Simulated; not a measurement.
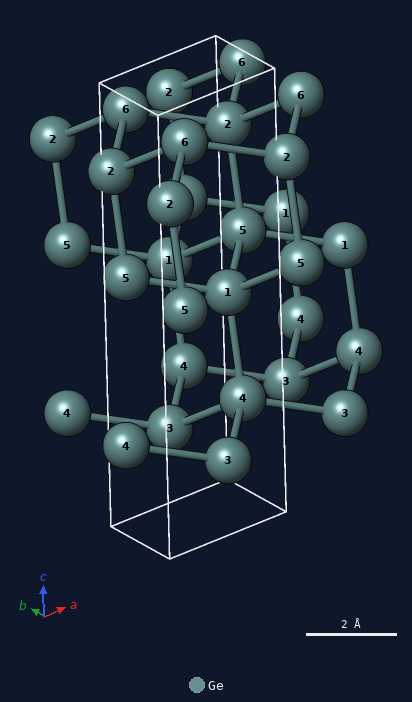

Fig. 1: The input geometry (ball-and-stick view of the cell of the calculation, set on other vectors, repeated 2 × 2 × 1, seen slightly off an axis; atoms are numbered from 1 in the order of the input). An atom can appear more than once, as a periodic image. Near neighbours in the periodic cell (some may lie outside the picture): Ge has 4 Ge at 2.46 Å; Ge has 3 Ge at 2.46 Å.

Single-point calculation of Ge

- system: Ge (P-1, 6 atoms in the cell)
- method: DFT r2SCAN, scalar-relativistic, plane waves, PAW, no spin polarisation

The structure derives from an entry of the Crystallography Open Database. It belongs to a series of runs on one base structure; here: the crystal above the cut slid by 0.4 of the vector 1 a1 + 0 a2 (4.013 Å). Figures and captions count atoms from 1; the log counts them from 0 in places.

The input
```yaml
crystal:
  lattice:
    - [2.8375026868, -2.8375026868, 0.0]
    - [2.8375026868, 0.0, -2.8375026868]
    - [6.8100064484, 4.540004299, 5.6750053737]
  atoms:
    - { symbol: Ge, position: [0.4500133333, 0.6666666667, 0.5416333333] }
    - { symbol: Ge, position: [0.91668, 0.0, 0.2083] }
    - { symbol: Ge, position: [-0.0166533333, 0.3333333333, 0.8749666667] }
    - { symbol: Ge, position: [0.3500133333, 0.6666666667, 0.7916333333] }
    - { symbol: Ge, position: [0.81668, 1.0, 0.4583] }
    - { symbol: Ge, position: [0.2833466667, 0.3333333333, 0.1249666667] }
basis:
  ecutwfc: 500
kpoints:
  mp_grid: { grid: [10, 10, 4] }
hamiltonian:
  xc: r2scan
scf:
  occupations: { method: gaussian, width: 0.03 }
output:
  forces: true
  stress: true
  eigenvalues: true
  write_density: true
  write_potential: true
  elf: true
  volumetric_format: npy
```

Launched with:
```bash
dft run input.yaml --threads 2 --pin off --max-ram 5120MiB --backend cpu --events-out ev --progress --plain --runs-dir out
```

Output
```
Engine: dft, x86_64-unknown-linux-gnu
Pseudopotentials: kind: paw
Pseudopotential: Ge, paw, valence charge 14, recommended cutoff 500 eV (meta_gga), Ge.paw
Functional definition: r2SCAN
  parameter k0 = 0.174
  parameter k1 = 0.065
  parameter a1 = 4.9479
  exchange = r2scan_x(k0 = k0, k1 = k1, a1 = a1)
  correlation = r2scan_c
Crystal: 6 atoms, lattice volume = 137.076 Å³
Basis set: ecut = 500 eV, 3521 PW (Γ), exchange–correlation on 120×120×300 points (64 copies of the dense FFT grid, shifted against one another)
Bands: 51, of which v1, the nominal top of the filled ones, is band 42 counted from 1 (41 counted from 0)
Symmetry: 2 space group operations
Space group: P-1 (ITA 2), of the structure as read, at distance tolerance 5.2e-5 Å
k-points: 204 of 400
Non-local potential: Ge, projectors of the file, l = 0: 2, l = 1: 2, l = 2: 3, l = 3: 1
PAW form: soft (Blöchl's): semilocal exchange-correlation on the pseudo side does not see the compensation charge
PAW frozen core: Ge, regenerated for the run's functional (the file was generated under x = pbe(κ = 0.804, μ = 0.2195149727645171), c = pbe(β = 0.06672455060314922))
PAW one-centre angular grid: Ge, 590 points (default); XC on 160 Gauss nodes
Initial density: superposition of atomic densities (neutral atoms: chi_scale 0, normalization atom), corrected by the library's trained network
Initial wavefunctions: pseudopotential atomic-orbital guess
Functional: x = r2scan, c = r2scan; τ floored in thin density (d = 2e-4 eV/Å³)
SCF iter   1: F=—  HF=-25816.316689 eV  |F-HF|=—  |Δ(HF+E_count)|=         —  Δρ=6.92e-3  dr2=3.94e-2  dr2_τ=1.12e-2  ethr=1.77e-3  ⟨swp⟩=6.3  Hψ=37192  notcnv=0  defer=51
preconditioner: auto → LDOS  [metal: Δε(μ)=0.022 eV  Ē_g=23.411 eV  σ=0.030 eV  W_gap=0.37  n_scr=40 (ndim 8)  ℏωp=29.1 eV  f_vac=0.053  D(μ)=1.02/eV (n_scr^D=2)  β→1.0]
SCF iter   2: F=—  HF=-25816.372690 eV  |F-HF|=—  |Δ(HF+E_count)|=   5.60e-2  Δρ=5.15e-3  dr2=2.70e-2  dr2_τ=3.37e-4  ethr=4.69e-5  ⟨swp⟩=3.0  Hψ=22855  notcnv=0  defer=649
SCF iter   3: F=—  HF=-25816.338052 eV  |F-HF|=—  |Δ(HF+E_count)|=   3.46e-2  Δρ=5.46e-4  dr2=2.75e-4  dr2_τ=4.23e-6  ethr=3.22e-5  ⟨swp⟩=2.0  Hψ=19518  notcnv=0  defer=649
SCF iter   4: F=—  HF=-25816.337993 eV  |F-HF|=—  |Δ(HF+E_count)|=   5.94e-5  Δρ=1.51e-4  dr2=5.26e-5  dr2_τ=1.00e-6  ethr=3.28e-7  ⟨swp⟩=2.0  Hψ=18327  notcnv=0  defer=649
SCF iter   5: F=—  HF=-25816.338040 eV  |F-HF|=—  |Δ(HF+E_count)|=   4.72e-5  Δρ=3.16e-5  dr2=1.45e-6  dr2_τ=2.74e-8  ethr=6.27e-8  ⟨swp⟩=2.0  Hψ=18346  notcnv=0  defer=649
SCF iter   6: F=—  HF=-25816.338042 eV  |F-HF|=—  |Δ(HF+E_count)|=   2.00e-6  Δρ=1.48e-5  dr2=3.70e-7  dr2_τ=3.83e-9  ethr=1.73e-9  ⟨swp⟩=2.0  Hψ=18331  notcnv=0  defer=649
SCF iter   7: F=-25816.338042 eV  HF=-25816.338042 eV  |F-HF|=3.83e-8  |Δ(HF+E_count)|=   1.54e-7  Δρ=5.17e-6  dr2=3.62e-8  dr2_τ=4.47e-10  ethr=1.19e-10  ⟨swp⟩=13.5  Hψ=81612  notcnv=0
SCF 1 converged in 7 iterations: F = -25816.338042 eV  dr2 = 3.62e-8
  greatest PAW one-centre occupation: 0.998 electrons in one spin orbital (limit 2), on the Ge atom at site 3 (counted from 0), in its partial waves of l = 2
```

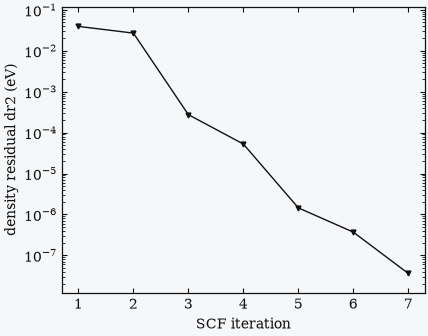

Fig. 2: Convergence of the self-consistent field: density residual dr2 against the SCF iteration. The residual falls at every step.

```
SCF converged after 7 iterations
Free energy (F): -25816.338042 eV
Harris-Foulkes:  -25816.338042 eV  (|F-HF|=3.83e-8)
Internal energy: -25816.337482 eV  (E = F + TS)
E sigma→0 (E₀):  -25816.337762 eV
Entropy (-TS):   -0.000560 eV (-0.093 meV/atom)
Fermi energy:    8.036656 eV
--- Per-component energies (eV) ---
  E_band       = -962.741279
  E_kinetic    = 664.123658
  E_local      = -14771.556798  (includes V_loc(G=0)·N_el)
  E_nonlocal   = 2516.757663
  E_hartree    = 6479.339580
  E_xc         = -413.683968
  E_vxc        = -406.284295  (∫ρ·V_xc dr)
  E_paw        = -12201.326668  (= ΣΔE_a)
  E_vpaw       = -1947.437053  (= ΣTr[D̂ρ^β])
  E_aug_tail   = 0.000104  (compensation charges beyond the density's cutoff)
  E_vtau       = 22.975976  (kinetic-family band-sum trace: ∫τ·v_τ [+ j·A + Jᵃ·Aᵃ] dr)
  E_ewald      = -8083.476457
  E_core_change = -6.514595  (= ΣΔE_core)
  E_smearing   = -0.000560  (= −TS)
  E_closure    = -0.000000  (closes the sum)
  Σ components = -25816.338042   (vs F -25816.338042, Δ=0.00e0)
--- Forces (eV/Å), atoms counted from 1 ---
  atom   1  Ge     0.02734746    -0.18049238    -0.16121754
  atom   2  Ge     0.07904342    -0.10617671     0.13703069
  atom   3  Ge     0.82985397    -0.30817607     0.33286901
  atom   4  Ge    -0.07904342     0.10617671    -0.13703069
  atom   5  Ge    -0.02734746     0.18049238     0.16121754
  atom   6  Ge    -0.82985397     0.30817607    -0.33286901
  max |Σ_I F_I| component: 1.11e-16 eV/Å
--- Stress (GPa, compression-positive) ---
       -3.719204       0.790580      -0.732149
        0.790581       1.442354       2.035993
       -0.732148       2.035993       1.989503
  P = ⅓ Tr σ = -0.0958 GPa (-0.958 kbar)
--- Band table (eV; the first three rows and the last of 204) ---
  k-point 0: bands = ["-17.2353", "-17.2333", "-17.2249", "-17.2234", "-17.1919", "-17.1861", "-17.1715", "-17.1652", "-17.1609", "-17.1524", "-17.1287", "-17.1236", "-17.0875", "-17.0868", "-17.0643", "-17.0610", "-16.9799", "-16.9758", "-16.9730", "-16.9666", "-16.9499", "-16.9435", "-16.9409", "-16.9381", "-16.9371", "-16.9233", "-16.8745", "-16.8706", "-16.8506", "-16.8453", "-4.9256", "-3.7277", "-3.5525", "1.9270", "2.5383", "6.7862", "6.9822", "7.1249", "7.5344", "7.7288", "7.9874", "8.0446", "8.5461", "8.9213", "9.4437", "10.8438", "11.2606", "11.6009", "11.6865", "12.1203", "12.1474"]
  k-point 1: bands = ["-17.2355", "-17.2331", "-17.2252", "-17.2231", "-17.1917", "-17.1864", "-17.1695", "-17.1669", "-17.1589", "-17.1558", "-17.1273", "-17.1240", "-17.0875", "-17.0867", "-17.0645", "-17.0608", "-16.9799", "-16.9758", "-16.9726", "-16.9678", "-16.9480", "-16.9446", "-16.9413", "-16.9382", "-16.9361", "-16.9237", "-16.8746", "-16.8705", "-16.8506", "-16.8453", "-4.8409", "-4.1689", "-3.1070", "1.1446", "3.6257", "6.6665", "6.8749", "7.0388", "7.3001", "7.3456", "7.9821", "8.0301", "8.7412", "9.1838", "9.3030", "10.9890", "11.2529", "11.5111", "11.9357", "12.0240", "12.3030"]
  k-point 2: bands = ["-17.2357", "-17.2329", "-17.2254", "-17.2229", "-17.1915", "-17.1866", "-17.1685", "-17.1639", "-17.1625", "-17.1571", "-17.1261", "-17.1243", "-17.0874", "-17.0868", "-17.0646", "-17.0606", "-16.9799", "-16.9759", "-16.9720", "-16.9689", "-16.9460", "-16.9446", "-16.9433", "-16.9374", "-16.9360", "-16.9241", "-16.8746", "-16.8705", "-16.8506", "-16.8453", "-4.6385", "-4.5231", "-2.8552", "0.7257", "4.7761", "5.6383", "6.8702", "7.0119", "7.0812", "7.5075", "7.8374", "8.1496", "8.7917", "9.1455", "9.4329", "11.0079", "11.2037", "11.4875", "12.0745", "12.1813", "12.2919"]
  k-point 203: bands = ["-17.2447", "-17.2439", "-17.2340", "-17.2340", "-17.2016", "-17.1906", "-17.1600", "-17.1467", "-17.1362", "-17.1153", "-17.1095", "-17.1020", "-17.0910", "-17.0583", "-17.0426", "-17.0349", "-17.0167", "-17.0145", "-16.9963", "-16.9920", "-16.9713", "-16.9633", "-16.9526", "-16.9389", "-16.9050", "-16.9040", "-16.9018", "-16.8600", "-16.8445", "-16.8210", "-2.5989", "-2.3382", "-1.4042", "-0.0108", "0.0413", "0.6539", "4.3873", "5.2438", "5.5597", "5.6129", "6.3056", "6.8896", "7.3236", "9.5048", "9.5931", "11.1350", "11.8010", "12.3139", "13.2128", "14.2694", "14.7491"]
```

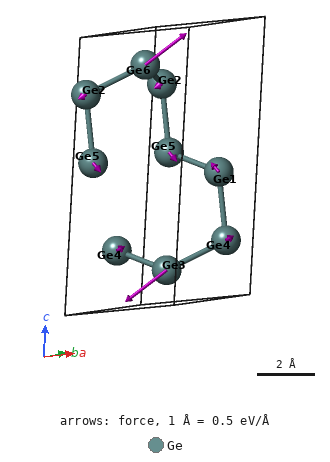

Fig. 3: Forces on the atoms as pink arrows (ball-and-stick view of the cell of the calculation, set on other vectors, seen at an oblique angle; atoms are numbered from 1 in the order of the input). The largest act on Ge3, Ge6 (0.95 eV/Å). The geometry is not a stationary point of this energy.

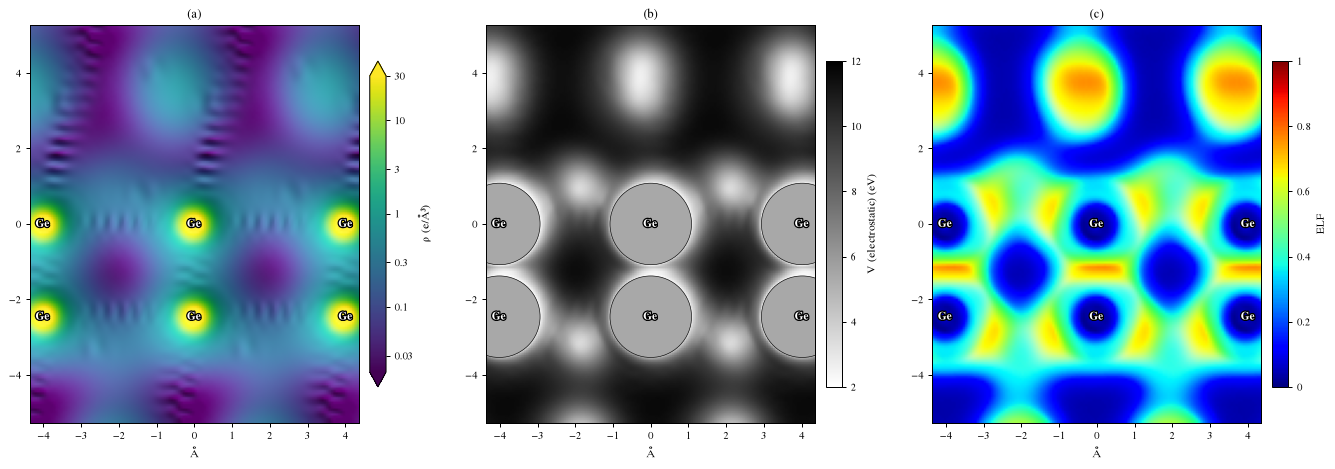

Fig. 4: (a) valence pseudo-density; (b) electrostatic potential (local pseudopotential plus Hartree) felt by an electron; (c) electron localisation function on the (010) plane of the conventional cell. Grey discs, where drawn, cover atomic cores. Away from the nuclei the density in this plane falls to 0.01 e/Å³ at its lowest. Outside the cores the potential energy rises away from the atoms and is highest about 2.3 Å from the nearest atoms; outside the discs it spans about 10 eV, and its zero is arbitrary. In a PAW calculation such maps are meaningful between the atoms, not at the nuclei.

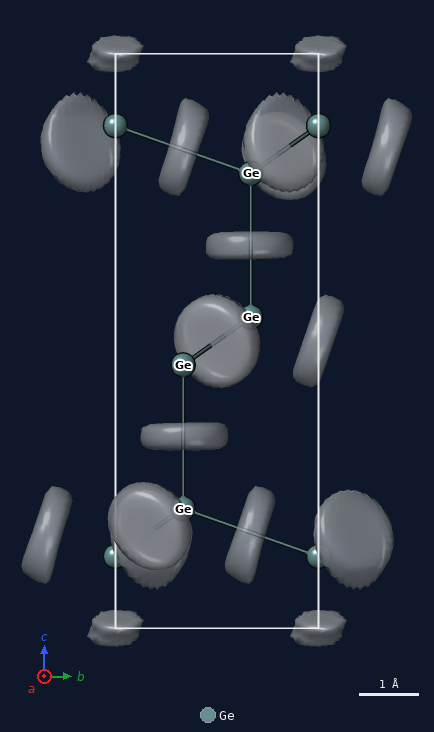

Fig. 5: Isosurface of the electron localisation function at 0.6 (grey), seen along the a axis. Core shells and regions of very low density are left out. Sticks mark near contacts. The outline is the cell set on symmetry axes. Values along the shortest contacts: Ge–Ge (2.46 Å): the ELF peaks at about 0.75 between the atoms (a shared electron pair).

Results in brief

| quantity | value |
| --- | --- |
| outcome | converged |
| space group (tolerance 0.01 Å) | P-1 (2) |
| electrons treated | 84 |
| free energy | −25816.3380 eV |
| Fermi energy | 8.037 eV |
| gap on the k-point mesh | none (metallic) |
| pressure | −0.10 GPa |
| largest force (length of the vector) | 0.946 eV/Å |
| hardware | 2 threads of Intel Xeon (Sapphire Rapids), 192 GiB of memory available, shared host |
| wall time | 1.7 min (CPU time 3.3 min) |
| peak memory | 1.5 GiB |
